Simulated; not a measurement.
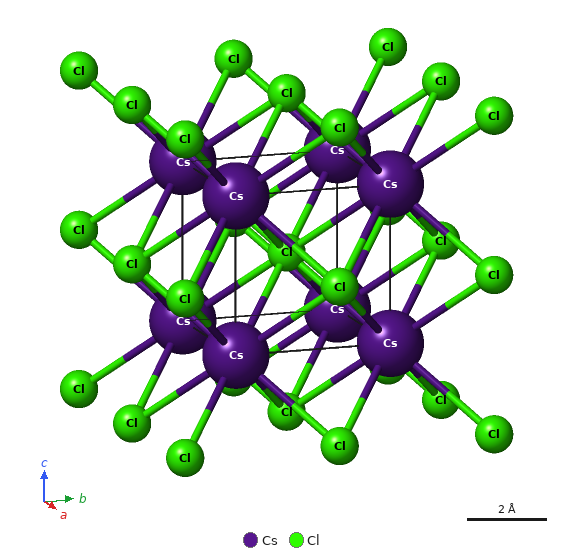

The structure above is drawn in ball-and-stick style and viewed slightly off an axis. The frame is the conventional unit cell; atoms at its boundary are shown with their periodic copies. Every bond is drawn to its end, so some atoms lie outside the box.

Description:

- Formula: CsCl.
- The space group is Pm-3m (No. 221); the lattice is primitive cubic.
- Among the common structure types it is caesium chloride (CsCl, B2) type.
- With Z = 1, the cell contains 1 Cs, 1 Cl.
- Each Cs atom is coordinated by eight Cl in a cubic arrangement at about 3.6 Å. The neighbours of Cl are eight Cs in a cubic arrangement at about 3.6 Å.
- The bonds build a three-dimensional framework.

About the cell: it is a structure as deposited in the Crystallography Open Database, scaled to 102.5 % of the listed volume, and it is unrelaxed. A calculation with the program used it as input.

The run behind this (2 atoms in its input) needed 8.7 s of wall time on one thread (processor not recorded). The program was a development build.
